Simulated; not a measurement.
**GeS: single-point calculation**

GeS (4 atoms in the cell), set up with DFT, PBEsol, plane waves, PAW, Ueff = 30 eV on Ge f.

The structure derives from a Materials Project entry.

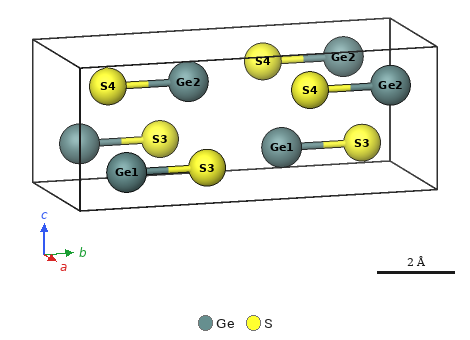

Fig. 1: The structure as given in the input (ball-and-stick view of the cell 2 times as large as that of the calculation, set on its symmetry axes, seen slightly off an axis; atoms are numbered from 1 in the order of the input).

What the run reported:

| quantity | value |
| --- | --- |
| outcome | refused by the program |
| space group (tolerance 0.01 Å) | Cmcm (63) |
| hardware | 1 thread of Arm Neoverse V2, 112 GiB of memory available, shared host |

Diagnosis:

The input was spoiled on purpose: a U on a shell that isn't there (`hamiltonian.hubbard`). The program refused the input: “inconsistent input (hamiltonian.hubbard.sites[].l, hamiltonian.hubbard.sites[].shell): the file of Ge doesn't list 4f, and it can't be added: PBE doesn't bind the shell 4f of the free atom, whose level lies at +1.07 eV …”

Input file:
```yaml
crystal:
  lattice:
    - [2.0488393132, -4.8799460131, 0.0]
    - [2.0488393132, 4.8799460131, 0.0]
    - [0.0, 0.0, 3.7954983456]
  atoms:
    - { symbol: Ge, position: [0.8694386639, 0.1305613361, 0.25] }
    - { symbol: Ge, position: [0.1305613361, 0.8694386639, 0.75] }
    - { symbol: S, position: [0.6440812972, 0.3559187028, 0.25] }
    - { symbol: S, position: [0.3559187028, 0.6440812972, 0.75] }
basis:
  ecutwfc: 420
kpoints:
  mp_grid: { grid: [10, 10, 10] }
hamiltonian:
  xc: pbesol
  hubbard: { sites: [{ species: Ge, l: f, u_eff: 30.0 }] }
scf:
  occupations: { method: gaussian, width: 0.03 }
  max_iter: 50
output:
  forces: true
  eigenvalues: true
  stress: true
```

Launch command:
```bash
dft run input.yaml --threads 1 --pin off --max-ram 2560MiB --backend cpu --events-out ev --progress --plain --runs-dir out
```

Output:
```
Error: inconsistent input (hamiltonian.hubbard.sites[].l, hamiltonian.hubbard.sites[].shell): the file of Ge doesn't list 4f, and it can't be added: PBE doesn't bind the shell 4f of the free atom, whose level lies at +1.07 eV. Type an atom or ion with it (hamiltonian.pseudopotentials.projection_atoms), take another file or name another shell
```

Run time: the run behind this (4 atoms in its input) lasted 0.18 s of wall time on one thread of Arm Neoverse V2. The machine was shared with other jobs. The program was a development build.
